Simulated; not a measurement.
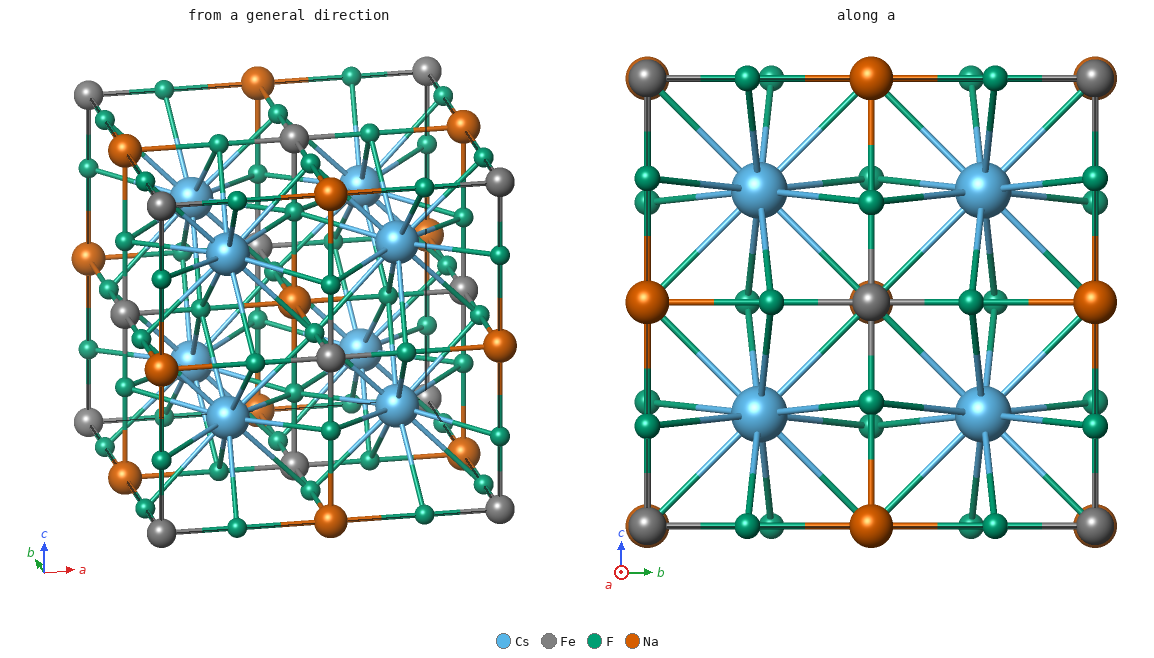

Ball-and-stick representation of a periodic structure, projected from a general direction and along the a axis. The parallelepiped is the conventional unit cell.

Pairs joined by sticks: Cs–F up to 3.88 Å, F–Fe up to 2.44 Å, F–Na up to 2.90 Å (cut-off distances).

The composition is Cs$_{2}$NaFeF$_{6}$.

> Which prototype does it follow?

Double perovskite (elpasolite, K₂NaAlF₆ type).

> How many neighbours does F have, and of what kind?

Four Cs, one Fe and one Na in a distorted octahedral arrangement.

> Describe the environment of the Cs atoms.

Twelve F.

> How is the structure connected?

With all bonds counted the structure is a three-dimensional framework. Leaving out the bonds to Cs and Na, what remains is separate FeF6 groups.

About the cell: it is a structure as deposited in the Crystallography Open Database, scaled to 98.5 % of the listed volume, and it is unrelaxed. The program was used for an electronic-structure calculation on it.

Cost: the run behind this (10 atoms in its input) took 1.9 min of wall time on one thread (processor not recorded). The program was a development build.
